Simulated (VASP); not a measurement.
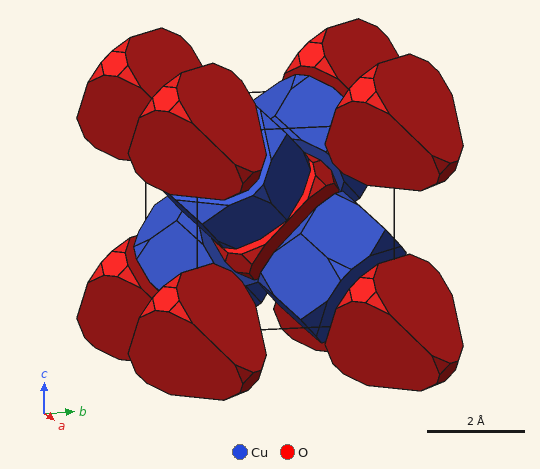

Computed Voronoi cells of the atoms in the unit cell of Cu₂O (space group Pn-3m (No. 224), a = 4.237 Å, b = 4.237 Å, c = 4.237 Å, α = 90.00°, β = 90.00°, γ = 90.00°), coloured by the element inside, shrunk a little to part them. Source: the geometry relaxed with VASP Kohn-Sham DFT of a periodic cell, AM05, VASP PAW PBE potentials, recommended in VASP.

```
site  Wyckoff       x       y       z
  Cu       4b  0.7500  0.2500  0.7500
   O       2a  0.5000  0.5000  0.5000
```

**What share of the volume falls to each element, and how large are the cells?**

Cu: 14.0 Å³ per atom, 74 % of the volume; O: 10.0 Å³ per atom, 26 % of the volume. The partition uses no radii, so it reflects positions alone and not ionic sizes.

Timing: the AM05 cell relaxation behind this (6 atoms in its input) needed 88 s of wall time on one MPI rank of Intel Xeon 6975P-C (Granite Rapids). Launch command: `mpirun -np 1 vasp_std > vasp.out`. The host was shared, so the time is rough.
